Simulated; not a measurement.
## Band-structure calculation, with input and output: ZrH (part 1 of 2)

The run: band-structure calculation of ZrH (P4₂/mmc, 4 atoms in the cell). Method and program: DFT, PBE, PAW with the program's default frozen-core files, scalar-relativistic, no spin polarisation.

The structure derives from an entry of the Crystallography Open Database. It belongs to a series of runs on one base structure; here: PAW files in place of LAPW. Figures and captions count atoms from 1; the log counts them from 0 in places.

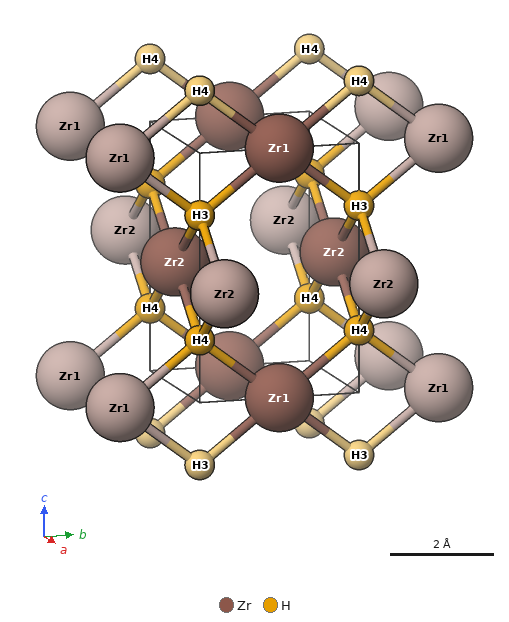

Figure 1. The structure as given in the input (ball-and-stick view of the cell of the calculation, seen slightly off an axis; neighbours outside the cell are drawn fainter; atoms are numbered from 1 in the order of the input).

Summary

```tsv
quantity	value
outcome	converged
space group (tolerance 0.01 Å)	P4₂/mmc (131)
electrons treated	26
free energy	−8401.1359 eV
Fermi energy	12.795 eV
pressure	1.05 GPa
field gradient V_zz (10²¹ V/m²)	Zr 7.48, Zr 7.48, H 0.0851, H 0.0851
electronic character	metal
largest force (length of the vector)	under 0.001 eV/Å
hardware	1 thread of Arm Neoverse V1, 24 GiB of memory available, shared host
wall time	36 s
peak memory	0.37 GiB
```

Remarks

The program warns: the field gradients leave out spin–orbit coupling.

The input
```yaml
crystal:
  lattice:
    - [3.2427916985, 0.0, 0.0]
    - [0.0, 3.2427916985, 0.0]
    - [0.0, 0.0, 4.948]
  atoms:
    - { symbol: Zr, position: [0.0, 0.5, 0.0] }
    - { symbol: Zr, position: [0.5, 0.0, 0.5] }
    - { symbol: H, position: [0.0, 0.0, 0.75] }
    - { symbol: H, position: [0.0, 0.0, 0.25] }
kpoints:
  mp_grid: { grid: [9, 9, 6] }
  band_path:
    path:
      - [0.0, 0.0, 0.0]
      - [0.0, 0.5, 0.0]
      - [0.5, 0.5, 0.0]
      - [0.0, 0.0, 0.0]
      - [0.0, 0.0, 0.5]
      - [0.0, 0.5, 0.5]
      - [0.5, 0.5, 0.5]
      - [0.0, 0.0, 0.5]
      - [0.0, 0.5, 0.0]
    npoints: 14
scf:
  occupations: { method: fermi_dirac, width: 0.02 }
hamiltonian:
  xc: pbe
  pseudopotentials: { kind: paw }
output:
  forces: true
  stress: true
  eigenvalues: true
  efg: { contact_densities: true }
  populations: true
  bader: true
  dos: { projected: true, de: 0.2, e_range: [-14, 8] }
  write_density: true
  write_potential: true
  elf: true
  volumetric_format: npy
```

Launch command:
```bash
dft run input.yaml --threads 1 --pin off --max-ram 3072MiB --backend cpu --events-out ev --progress --plain --runs-dir out
```

Log
```
Zr: output.efg is read without spin–orbit coupling, which moves field gradients at and beside such atoms by some per cent and up to a factor of two; PAW files take it under magnetization.noncollinear and magnetization.spin_orbit
Engine: dft, aarch64-unknown-linux-gnu
Pseudopotentials: kind: paw
Pseudopotential: Zr, paw, valence charge 12, recommended cutoff 420 eV (normal), Zr.paw
Pseudopotential: H, paw, valence charge 1, recommended cutoff 420 eV (normal), H.paw
Functional definition: PBE
  parameter kappa = 0.804
  parameter beta = 0.06672455060314922
  exchange = pbe_x(kappa = kappa, mu = beta*pi^2/3)
  correlation = pbe_c(beta = beta)
Crystal: 4 atoms, lattice volume = 52.032 Å³
Basis set: ecut = 420 eV, 1025 PW (Γ), exchange–correlation on 48×48×72 points (8 copies of the dense FFT grid, shifted against one another)
Bands: 17, of which v1, the nominal top of the filled ones, is band 13 counted from 1 (12 counted from 0)
Symmetry: 16 space group operations
Space group: P42/mmc (ITA 131), of the structure as read, at distance tolerance 3.7e-5 Å
k-points: 60 of 486
Non-local potential: Zr, projectors of the file, l = 0: 3, l = 1: 2, l = 2: 2, l = 3: 2
Non-local potential: H, projectors of the file, l = 0: 2, l = 1: 1
PAW form: soft (Blöchl's): semilocal exchange-correlation on the pseudo side does not see the compensation charge
PAW one-centre angular grid: Zr, 590 points (default); XC on 64 Gauss nodes
PAW one-centre angular grid: H, 110 points (default); XC on 64 Gauss nodes
Initial density: superposition of atomic densities (neutral atoms: chi_scale 0, normalization atom), corrected by the library's trained network
Initial wavefunctions: pseudopotential atomic-orbital guess
Functional: x = pbe(κ = 0.804, μ = 0.2195149727645171), c = pbe(β = 0.06672455060314922)
SCF iter   1: F=—  HF=-8401.139785 eV  |F-HF|=—  |Δ(HF+E_count)|=         —  Δρ=7.20e-3  dr2=2.25e-2  ethr=1.77e-3  ⟨swp⟩=5.0  Hψ=4276  notcnv=0
preconditioner: auto → Kerker (q_TF=auto, 2.430 Å⁻¹)  [metal: Δε(μ)=0.029 eV  Ē_g=4.942 eV  σ=0.020 eV  W_gap=0.33  n_scr=14 (ndim 8)  ℏωp=16.3 eV  f_vac=0.000  D(μ)=1.83/eV (n_scr^D=14)]
SCF iter   2: F=—  HF=-8401.137374 eV  |F-HF|=—  |Δ(HF+E_count)|=   2.41e-3  Δρ=4.32e-3  dr2=8.92e-3  ethr=8.65e-5  ⟨swp⟩=2.0  Hψ=1635  notcnv=0
SCF iter   3: F=—  HF=-8401.135912 eV  |F-HF|=—  |Δ(HF+E_count)|=   1.46e-3  Δρ=6.24e-4  dr2=2.42e-4  ethr=3.43e-5  ⟨swp⟩=2.0  Hψ=1431  notcnv=0
SCF iter   4: F=—  HF=-8401.135870 eV  |F-HF|=—  |Δ(HF+E_count)|=   4.15e-5  Δρ=1.69e-4  dr2=1.05e-5  ethr=9.32e-7  ⟨swp⟩=2.2  Hψ=1209  notcnv=0
SCF iter   5: F=—  HF=-8401.135874 eV  |F-HF|=—  |Δ(HF+E_count)|=   3.72e-6  Δρ=2.77e-5  dr2=2.48e-7  ethr=4.05e-8  ⟨swp⟩=1.9  Hψ=1650  notcnv=0
SCF iter   6: F=-8401.135874 eV  HF=-8401.135874 eV  |F-HF|=1.97e-9  |Δ(HF+E_count)|=   1.01e-7  Δρ=3.59e-6  dr2=3.68e-9  ethr=3.85e-10  ⟨swp⟩=7.2  Hψ=5716  notcnv=0
SCF 1 converged in 6 iterations: F = -8401.135874 eV  dr2 = 3.68e-9
  greatest PAW one-centre occupation: 0.996 electrons in one spin orbital (limit 2), on the Zr atom at site 1 (counted from 0), in its partial waves of l = 0
```

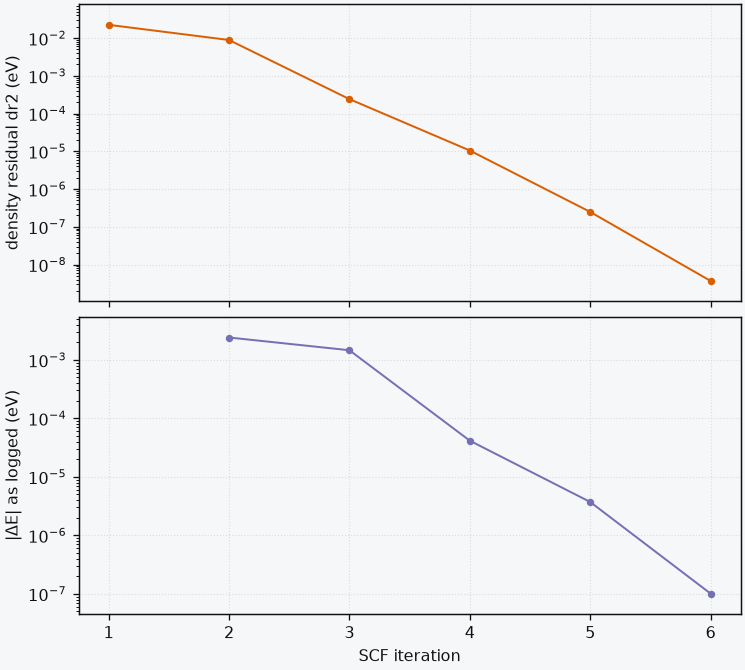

Figure 2. Convergence of the self-consistent field: density residual dr2 and size of the energy change against the SCF iteration. The residual falls at every step.

```
NSCF: frozen V_eff on 113 k-points
SCF converged after 6 iterations
Free energy (F): -8401.135874 eV
Harris-Foulkes:  -8401.135874 eV  (|F-HF|=1.97e-9)
Internal energy: -8401.133271 eV  (E = F + TS)
E sigma→0 (E₀):  -8401.134572 eV
Entropy (-TS):   -0.002603 eV (-0.651 meV/atom)
Fermi energy:    12.794791 eV
--- Per-component energies (eV) ---
  E_band       = -217.333301
  E_kinetic    = 695.203463
  E_local      = -1320.028240  (includes V_loc(G=0)·N_el)
  E_nonlocal   = 161.541858
  E_hartree    = 407.294496
  E_xc         = -342.719428
  E_vxc        = -407.027563  (∫ρ·V_xc dr)
  E_paw        = -5908.742092  (= ΣΔE_a)
  E_vpaw       = -161.609838  (= ΣTr[D̂ρ^β])
  E_aug_tail   = -0.002508  (compensation charges beyond the density's cutoff)
  E_ewald      = -2093.680820
  E_smearing   = -0.002603  (= −TS)
  E_closure    = 0.000000  (closes the sum)
  Σ components = -8401.135874   (vs F -8401.135874, Δ=0.00e0)
--- Forces (eV/Å), atoms counted from 1 ---
  atom   1  Zr     0.00000000    -0.00000000     0.00000000
  atom   2  Zr     0.00000000     0.00000000     0.00000000
  atom   3  H      0.00000000     0.00000000    -0.00000000
  atom   4  H      0.00000000     0.00000000     0.00000000
  max |Σ_I F_I| component: 6.51e-19 eV/Å
--- Stress (GPa, compression-positive) ---
        0.578722       0.000000       0.000000
        0.000000       0.578722       0.000000
        0.000000       0.000000       1.998194
  P = ⅓ Tr σ = 1.0519 GPa (10.519 kbar)
--- PAW observables at the nuclei: V_zz in 10²¹ V/m², potentials from the cell's mean, atoms counted from 1 ---
  atom   1  Zr V_zz =    +7.483804   η = 0.0431   by run symmetry: allowed
            electrostatic potential = -5926.715526 V   contact ρ = 490522.230805 e/Å³
  atom   2  Zr V_zz =    +7.483804   η = 0.0431   by run symmetry: allowed
            electrostatic potential = -5926.715526 V   contact ρ = 490522.230805 e/Å³
  atom   3  H  V_zz =    +0.085136   η = 0.0000   by run symmetry: allowed
            electrostatic potential = -48.104112 V   contact ρ = 3.079535 e/Å³
  atom   4  H  V_zz =    +0.085136   η = 0.0000   by run symmetry: allowed
            electrostatic potential = -48.104112 V   contact ρ = 3.079535 e/Å³
--- Band table (eV; the first three rows and the last of 60) ---
  k-point 0: bands = ["-36.1333", "-36.0267", "-14.4931", "-14.0124", "-14.0124", "-13.7992", "-13.7813", "-13.7813", "4.2735", "9.2429", "9.8071", "9.9046", "12.8536", "13.4872", "13.4872", "15.0959", "16.1355"]
  k-point 1: bands = ["-36.1262", "-36.0339", "-14.4500", "-14.0017", "-14.0017", "-13.8494", "-13.7926", "-13.7926", "4.4904", "8.3955", "10.0567", "10.4543", "12.7670", "13.6400", "13.6400", "14.7289", "16.2046"]
  k-point 2: bands = ["-36.1068", "-36.0535", "-14.3299", "-13.9836", "-13.9755", "-13.9755", "-13.8196", "-13.8196", "5.1120", "7.2057", "10.4874", "11.1366", "12.4819", "13.8300", "14.0837", "14.0837", "15.9024"]
  k-point 59: bands = ["-35.9980", "-35.9980", "-14.4393", "-14.4393", "-14.2240", "-14.2240", "-14.0089", "-14.0089", "7.2641", "7.2641", "10.9435", "10.9435", "12.3922", "12.3922", "14.5463", "14.5463", "17.3070"]
--- Löwdin populations: 4 sites ---
  site symbol       q [e]
     0     Zr     11.7430
     1     Zr     11.7430
     2      H      1.1704
     3      H      1.1704
  spilling = 0.006658 (of n_electrons = 26.000000)
--- Bader charges: 4 sites ---
  site symbol  charge [e]  shift [e] shared [e]
     0     Zr      0.8346     0.0006     0.8330
     1     Zr      0.8346     0.0006     0.8330
     2      H     -0.8330     0.0006    -0.8330
     3      H     -0.8330     0.0006    -0.8330
  maxima off the nuclei: 2, with 0.0032 electrons
  on the straight line to a nucleus their density falls by 5.2e-5 of itself; PAW files or a low cutoff
  can make one that falls by little (a run on other files and one at a higher cutoff tell): if they did, read the shared
  charge, to which what the maxima have on the atom's side is counted
  estimated error of the sums over rays = 3.4e-4 e
```

File bader_charges.tsv
```
# site	symbol	x_ang	y_ang	z_ang	partial_charge_e	electrons	volume_ang3	relative_density_drop	shared_charge_e	partial_wave_shift_e
# quadrature_error_electrons = 3.4e-4
0	Zr	0.0000	1.6214	0.0000	0.83459	39.16541	19.40	-	0.83301	0.00063
1	Zr	1.6214	0.0000	2.4740	0.83459	39.16541	19.40	-	0.83301	0.00063
2	H	0.0000	0.0000	3.7110	-0.83300	1.83300	6.60	-	-0.83300	0.00063
3	H	0.0000	0.0000	1.2370	-0.83300	1.83300	6.60	-	-0.83301	0.00063
-	-	-1.6214	1.6214	-1.2370	-0.00159	0.00159	0.01	5.18e-5	-	-
-	-	-1.6214	1.6214	1.2370	-0.00159	0.00159	0.01	5.18e-5	-	-
```

File dos.tsv
```
# E-E_F[eV]	g_bin_mean(E)[states/eV]	N(E)
# format = dft-dos/2
# fermi_ev = 12.794791
# fermi_mp_grid = 9 9 6
# fermi_mp_shift = 0 0 0
# tetrahedron_fermi_ev = 12.817682
# g_bin_mean(E): the states in a bin one row spacing wide, centred on E, divided by that spacing. States that the method places at a single energy (under output.dos.method: tetrahedron, those of a tetrahedron whose four corners have one energy) are counted whole in the row whose bin holds that energy (on the edge of two bins, in the lower row). The sum of g_bin_mean over a run of rows, times the row spacing, is the number of states from half a spacing under the first of them to half a spacing over the last (a plain sum, not the trapezoid rule).
-14.000000	0.000000e0	1.600000e1
-13.800000	0.000000e0	1.600000e1
-13.600000	0.000000e0	1.600000e1
-13.400000	0.000000e0	1.600000e1
-13.200000	0.000000e0	1.600000e1
-13.000000	0.000000e0	1.600000e1
-12.800000	0.000000e0	1.600000e1
-12.600000	0.000000e0	1.600000e1
-12.400000	0.000000e0	1.600000e1
-12.200000	0.000000e0	1.600000e1
-12.000000	0.000000e0	1.600000e1
-11.800000	0.000000e0	1.600000e1
-11.600000	0.000000e0	1.600000e1
-11.400000	0.000000e0	1.600000e1
-11.200000	0.000000e0	1.600000e1
-11.000000	0.000000e0	1.600000e1
-10.800000	0.000000e0	1.600000e1
-10.600000	0.000000e0	1.600000e1
-10.400000	0.000000e0	1.600000e1
-10.200000	0.000000e0	1.600000e1
-10.000000	0.000000e0	1.600000e1
-9.800000	0.000000e0	1.600000e1
-9.600000	0.000000e0	1.600000e1
-9.400000	0.000000e0	1.600000e1
-9.200000	0.000000e0	1.600000e1
-9.000000	0.000000e0	1.600000e1
-8.800000	0.000000e0	1.600000e1
-8.600000	2.902167e-5	1.600000e1
-8.400000	3.247772e-2	1.600107e1
-8.200000	1.428956e-1	1.601866e1
-8.000000	1.928531e-1	1.605312e1
-7.800000	2.644989e-1	1.609799e1
-7.600000	3.460928e-1	1.615914e1
-7.400000	4.697544e-1	1.623833e1
-7.200000	1.078841e0	1.636899e1
-7.000000	1.503154e0	1.666267e1
-6.800000	1.249353e0	1.693664e1
-6.600000	1.191036e0	1.716981e1
```
